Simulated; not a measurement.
# Two runs on Rh

System: Rh (1 atom in the cell).
Method of run 1: DFT PBE, scalar-relativistic, plane waves, PAW, no spin polarisation.

The structure derives from an entry of the Crystallography Open Database. Text and figures count atoms from 1; the logs count them from 0 in places.

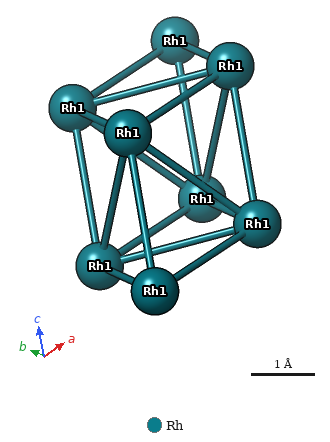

Fig. 1: The structure as given in the input (ball-and-stick view of the cell of the calculation, seen slightly off an axis; atoms are numbered from 1 in the order of the input). Near neighbours in the crystal (not all of them lie inside the picture): Rh has 12 Rh at 2.66 to 2.72 Å.

The input, run 1:
```yaml
crystal:
  lattice:
    - [0.0, 1.8825345, 1.8825345]
    - [1.90155, -0.0190155, 1.90155]
    - [1.90155, 1.90155, -0.0190155]
  atoms:
    - { symbol: Rh, position: [0.0, 0.0, 0.0] }
basis:
  ecutwfc: 420
kpoints:
  mp_grid: { grid: [22, 22, 22] }
hamiltonian:
  xc: pbe
scf:
  occupations: { method: gaussian, width: 0.15 }
output:
  forces: true
  stress: true
  eigenvalues: true
```

Hardware: 1 thread of an x86-64 CPU, shared host.

Output, shortened to warnings, some set-up lines, iterations and results (run 1):
```
Basis set: ecut = 420 eV, 279 PW (Γ), exchange–correlation on 36×36×36 points (8 copies of the dense FFT grid, shifted against one another)
Symmetry: 8 space group operations
k-points: 1530 of 10648
Initial density: superposition of atomic densities (neutral atoms: chi_scale 0, normalization atom), corrected by the library's trained network
[...]
SCF iter   1: F=—  HF=-6402.887725 eV  |F-HF|=—  |Δ(HF+E_count)|=         —  Δρ=3.15e-3  dr2=3.86e-4  ethr=1.77e-3  ⟨swp⟩=4.7  Hψ=108341  notcnv=0
SCF iter   2: F=—  HF=-6402.887883 eV  |F-HF|=—  |Δ(HF+E_count)|=   1.58e-4  Δρ=1.52e-3  dr2=6.56e-5  ethr=2.27e-6  ⟨swp⟩=2.6  Hψ=44070  notcnv=0
SCF iter   3: F=—  HF=-6402.887913 eV  |F-HF|=—  |Δ(HF+E_count)|=   2.98e-5  Δρ=7.25e-4  dr2=1.41e-5  ethr=3.86e-7  ⟨swp⟩=2.1  Hψ=27512  notcnv=0
SCF iter   4: F=—  HF=-6402.887928 eV  |F-HF|=—  |Δ(HF+E_count)|=   1.44e-5  Δρ=9.01e-5  dr2=2.04e-7  ethr=8.27e-8  ⟨swp⟩=2.2  Hψ=28374  notcnv=0
SCF iter   5: F=-6402.887928 eV  HF=-6402.887928 eV  |F-HF|=8.91e-10  |Δ(HF+E_count)|=   3.66e-7  Δρ=2.20e-5  dr2=1.53e-8  ethr=1.20e-9  ⟨swp⟩=2.1  Hψ=30747  notcnv=0
SCF iter   6: F=-6402.887928 eV  HF=-6402.887928 eV  |F-HF|=6.46e-11  |Δ(HF+E_count)|=  7.05e-10  Δρ=1.52e-6  dr2=1.15e-10  ethr=9.03e-11  ⟨swp⟩=1.5  Hψ=61408  notcnv=0
SCF 1 converged in 6 iterations: F = -6402.887928 eV  dr2 = 1.15e-10
SCF converged after 6 iterations
Free energy (F): -6402.887928 eV
Harris-Foulkes:  -6402.887928 eV  (|F-HF|=6.46e-11)
Internal energy: -6402.872764 eV  (E = F + TS)
E sigma→0 (E₀):  -6402.880346 eV
Entropy (-TS):   -0.015164 eV (-15.164 meV/atom)
Fermi energy:    22.385360 eV
--- Per-component energies (eV) ---
  E_band       = -85.230745
  E_kinetic    = 573.565102
  E_local      = -1563.660764  (includes V_loc(G=0)·N_el)
  E_nonlocal   = 354.524312
  E_hartree    = 550.085308
  E_xc         = -222.060311
  E_vxc        = -278.792389  (∫ρ·V_xc dr)
  E_paw        = -3586.881691  (= ΣΔE_a)
  E_vpaw       = -271.038793  (= ΣTr[D̂ρ^β])
  E_aug_tail   = 0.000851  (compensation charges beyond the density's cutoff)
  E_ewald      = -2508.445571
  E_smearing   = -0.015164  (= −TS)
  E_closure    = 0.000000  (closes the sum)
  Σ components = -6402.887928   (vs F -6402.887928, Δ=0.00e0)
--- Forces (eV/Å), atoms counted from 1 ---
  atom   1  Rh    -0.00000000     0.00000000     0.00000000
  max |Σ_I F_I| component: 9.86e-32 eV/Å
--- Stress (GPa, compression-positive) ---
        5.823034       0.000000       0.000000
        0.000000       6.043874       4.074309
        0.000000       4.074309       6.043874
  P = ⅓ Tr σ = 5.9703 GPa (59.703 kbar)
```

For run 2 the input was changed thus:
```diff
-    - [0.0, 1.8825345, 1.8825345]
-    - [1.90155, -0.0190155, 1.90155]
-    - [1.90155, 1.90155, -0.0190155]
+    - [0.0, 1.915811625, 1.915811625]
+    - [1.90155, 0.014261625, 1.90155]
+    - [1.90155, 1.90155, 0.014261625]
```

Predict how the results change.

With the same functional and potentials, run 2 lies 1.6 meV per atom lower. The number of SCF iterations is the same. The plane waves at Γ go from 279 to 283.

Output, shortened to warnings, some set-up lines, iterations and results (run 2):
```
Basis set: ecut = 420 eV, 283 PW (Γ), exchange–correlation on 40×36×36 points (8 copies of the dense FFT grid, shifted against one another)
Symmetry: 8 space group operations
k-points: 1530 of 10648
Initial density: superposition of atomic densities (neutral atoms: chi_scale 0, normalization atom), corrected by the library's trained network
[...]
SCF iter   1: F=—  HF=-6402.889281 eV  |F-HF|=—  |Δ(HF+E_count)|=         —  Δρ=3.02e-3  dr2=3.66e-4  ethr=1.77e-3  ⟨swp⟩=4.8  Hψ=108330  notcnv=0
SCF iter   2: F=—  HF=-6402.889437 eV  |F-HF|=—  |Δ(HF+E_count)|=   1.57e-4  Δρ=1.49e-3  dr2=6.50e-5  ethr=2.15e-6  ⟨swp⟩=2.7  Hψ=44611  notcnv=0
SCF iter   3: F=—  HF=-6402.889465 eV  |F-HF|=—  |Δ(HF+E_count)|=   2.75e-5  Δρ=7.27e-4  dr2=1.37e-5  ethr=3.82e-7  ⟨swp⟩=2.1  Hψ=27480  notcnv=0
SCF iter   4: F=—  HF=-6402.889480 eV  |F-HF|=—  |Δ(HF+E_count)|=   1.54e-5  Δρ=7.95e-5  dr2=1.98e-7  ethr=8.05e-8  ⟨swp⟩=2.2  Hψ=28597  notcnv=0
SCF iter   5: F=-6402.889481 eV  HF=-6402.889481 eV  |F-HF|=2.02e-9  |Δ(HF+E_count)|=   2.40e-7  Δρ=2.12e-5  dr2=1.48e-8  ethr=1.16e-9  ⟨swp⟩=2.2  Hψ=29744  notcnv=0
SCF iter   6: F=-6402.889481 eV  HF=-6402.889481 eV  |F-HF|=1.07e-10  |Δ(HF+E_count)|=  4.55e-10  Δρ=1.75e-6  dr2=1.81e-10  ethr=8.69e-11  ⟨swp⟩=1.5  Hψ=61681  notcnv=0
SCF 1 converged in 6 iterations: F = -6402.889481 eV  dr2 = 1.81e-10
SCF converged after 6 iterations
Free energy (F): -6402.889481 eV
Harris-Foulkes:  -6402.889481 eV  (|F-HF|=1.07e-10)
Internal energy: -6402.874353 eV  (E = F + TS)
E sigma→0 (E₀):  -6402.881917 eV
Entropy (-TS):   -0.015127 eV (-15.127 meV/atom)
Fermi energy:    22.384310 eV
--- Per-component energies (eV) ---
  E_band       = -85.251257
  E_kinetic    = 573.557433
  E_local      = -1563.615836  (includes V_loc(G=0)·N_el)
  E_nonlocal   = 354.520163
  E_hartree    = 550.055986
  E_xc         = -222.058858
  E_vxc        = -278.790407  (∫ρ·V_xc dr)
  E_paw        = -3586.879679  (= ΣΔE_a)
  E_vpaw       = -271.035881  (= ΣTr[D̂ρ^β])
  E_aug_tail   = 0.000850  (compensation charges beyond the density's cutoff)
  E_ewald      = -2508.454412
  E_smearing   = -0.015127  (= −TS)
  E_closure    = 0.000000  (closes the sum)
  Σ components = -6402.889481   (vs F -6402.889481, Δ=0.00e0)
--- Forces (eV/Å), atoms counted from 1 ---
  atom   1  Rh    -0.00000000     0.00000000    -0.00000000
  max |Σ_I F_I| component: 1.48e-31 eV/Å
--- Stress (GPa, compression-positive) ---
        5.823516      -0.000000       0.000000
       -0.000000       5.947707      -3.056940
        0.000000      -3.056940       5.947707
  P = ⅓ Tr σ = 5.9063 GPa (59.063 kbar)
```

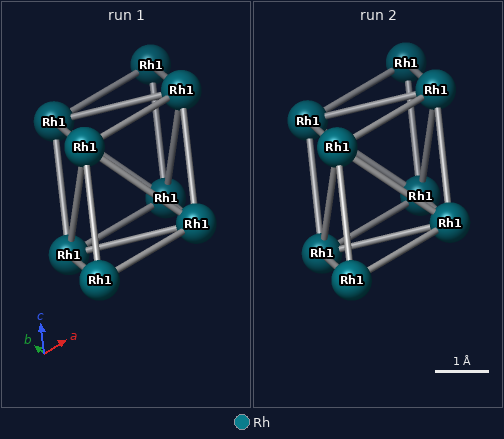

Fig. 2: The two input geometries at one scale (ball-and-stick view of the cell of the calculation, seen slightly off an axis). No atom moves by more than 0.005 Å relative to the cell. The drawn cell changes at constant volume: a 2.662 → 2.709 Å (+1.8 %), b = c stay at 2.689 Å, α 60.7° → 59.5°, β 60.3° → 59.8°, γ 60.3° → 59.8°. Among the contacts that change: Rh1–Rh1 2.716 → 2.669 Å.

The two runs side by side:

| quantity | run 1 | run 2 |
| --- | --- | --- |
| outcome | converged | converged |
| free energy per atom (eV) | −6402.8879 | −6402.8895 |
| energy per atom, smearing taken to zero (eV) | −6402.8803 | −6402.8819 |
| gap on the mesh (eV) | 0.00 | 0.00 |
| pressure (GPa) | 5.97 | 5.91 |
| largest force (eV/Å) | 0.000 | 0.000 |
| SCF iterations | 6 | 6 |
| irreducible k-points | 1530 | 1530 |
| plane waves at Γ | 279 | 283 |
| wall time (shared host) | 22 s | 26 s |

For run 1: The cell is under a pressure of 6.0 GPa at this level, so it is not at its volume of zero pressure. For run 2: The cell is under a pressure of 5.9 GPa at this level, so it is not at its volume of zero pressure.
